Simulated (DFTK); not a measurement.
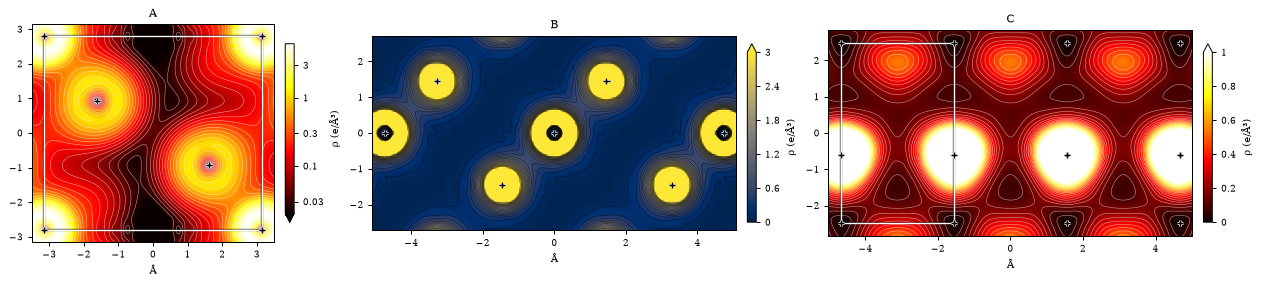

The valence pseudo-density of 3 systems, each on a plane through atoms (crosses mark nuclei in the plane).

Theory: Kohn-Sham DFT of a periodic cell, PBE, dojo.nc.sr.PBE.v0_4_1.standard.upf in DFTK.

System 1: AlN, the (010) plane of the conventional cell. Space group P6₃mc; computed pressure about 3 GPa in this cell.

```
Al N
1.0
     3.11300    0.00000    0.00000
    -1.55650    2.69594    0.00000
     0.00000    0.00000    4.98100
Al N
2 2
Direct
  0.66667 0.33333 0.50000
  0.33333 0.66667 0.00000
  0.66667 0.33333 0.88000
  0.33333 0.66667 0.38000
```

System 2: SnO$_{2}$, the (001) plane of the conventional cell. Space group P4₂/mnm; computed pressure about 12 GPa in this cell.

System 3: MoS$_{2}$, the (110) plane of the conventional cell. Space group P-3m1; a cell that goes back to a database of computed crystals (as listed there, or changed since), not necessarily the ambient phase.

Question: Which map belongs to which system?

Answer: Panel A is system 3, MoS$_{2}$: the plane holds Mo and S. Mo–S (2.42 Å): ρ at the midpoint is about 0.56 e/Å³. Panel B is system 2, SnO$_{2}$: the plane holds Sn and O. Sn–O (2.06 Å): ρ at the midpoint is about 0.65 e/Å³. Panel C is system 1, AlN: the plane holds Al and N. Al–N (1.89 Å): ρ is about 0.67 e/Å³ halfway.

Timing: 3 timed runs behind this (PBE single point; inputs of 3 to 6 atoms) needed 5.2 to 8.2 min of wall time each, on one thread of various AMD EPYC and Intel Xeon processors. Launch command: `julia --threads=1 run.jl`. The hosts were shared, so the times are rough.
